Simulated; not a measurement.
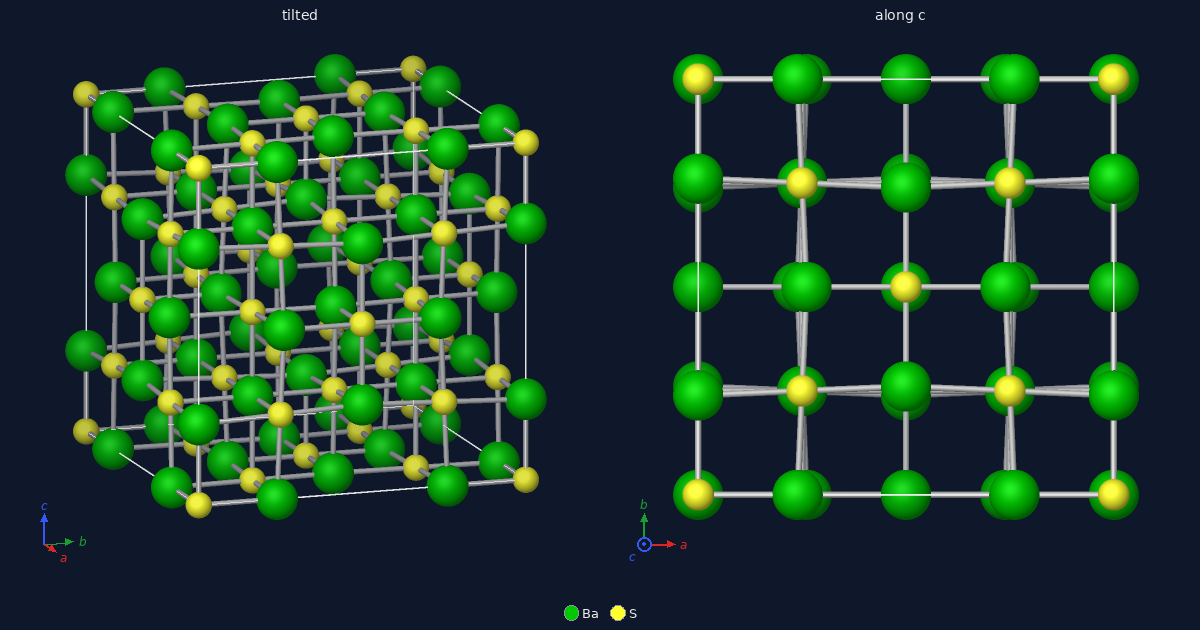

View slightly off an axis and along the c axis, drawn as a ball-and-stick model. The frame is the conventional unit cell; atoms at its boundary are shown with their periodic copies. Cell: a = 12.858 Å, b = 12.858 Å, c = 12.858 Å, α = 90.00°, β = 90.00°, γ = 90.00°.

Formula: Ba$_{8}$S$_{7}$. The atoms follow space group Fm-3m (No. 225); the Bravais lattice is face-centred cubic. Cell content 32 Ba, 28 S; Z = 4. Each S has six Ba in an octahedral arrangement at about 3.1 to 3.2 Å. Ba takes two kinds of site: 24e with five S in a square pyramidal arrangement at about 3.1 to 3.2 Å; 8c with six S in an octahedral arrangement at about 3.2 Å. The bonds build a three-dimensional framework.

Starting structure: a structure as deposited in the Crystallography Open Database. Later steps of the study changed the cell or its atoms. The atoms were relaxed in a fixed cell with DFT PBE, scalar-relativistic, plane waves, PAW.

Cost: the PBE relaxation behind this (15 atoms in its input) needed 44 s (wall time) on 4 threads of Intel Xeon Platinum 8259CL (Skylake/Cascade Lake), with a peak memory of 1.5 GiB. The host was shared with other jobs. The program was a development build.
